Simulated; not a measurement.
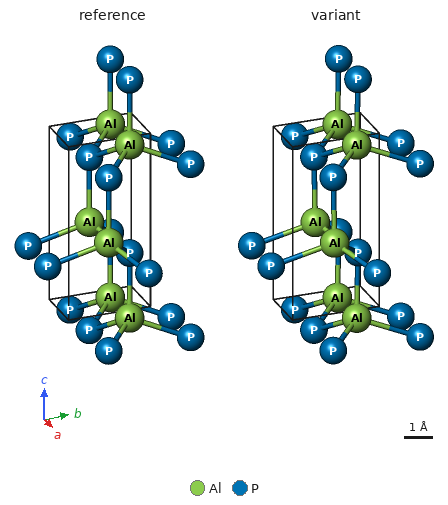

Left: solid AlP (built on the database structure type) at its r2SCAN-relaxed geometry. Right: the same structure after one change, at the same scale. Style: ball-and-stick. Shown: the cell of the calculation, repeated 2 × 1 × 1 with one cell outlined, slightly off an axis.

These are results of DFT, PBE, plane waves, PAW, not measurements. (plane-wave cutoff 420 eV; k-point mesh 12 × 12 × 4; occupations fermi dirac; smearing width 0.02 eV; no spin polarisation)

**What distinguishes the right structure from the left one?**

The cell is strained by +5.4 % along [1 2 0] and none across it (volume +5.4 %). The atoms were relaxed with r2SCAN under that strain, and this is a single point on that geometry.

**And its effect?**

It costs 18.4 meV per atom. The pressure goes from 1.3 to −2.9 GPa. The principal stresses (compression positive) are −0.8 GPa along c, −1.3 GPa along a, −6.4 GPa along [1 2 0]. The largest forces, 0.02 eV/Å, act on 2 P atoms of the calculation's cell. The band gap goes from 1.95 to 1.60 eV. Some distances before and after: Al–P 2.373 → 2.402 to 2.447 Å. The space group (tolerance 0.01 Å) goes from P6_3mc (No. 186) to Cmc2_1 (No. 36).

Of two timed runs behind this (PBE single point; inputs of 4 atoms), the shorter took 2.5 s of wall time and the longer 5.1 s, on 4 threads of Arm Neoverse V1. Launch command: `dft run input.yaml --threads 4 --pin off --max-ram 4608MiB --backend cpu --events-out ev --progress --plain --runs-dir out`. The hosts were shared, so the times are rough. The program was a development build.
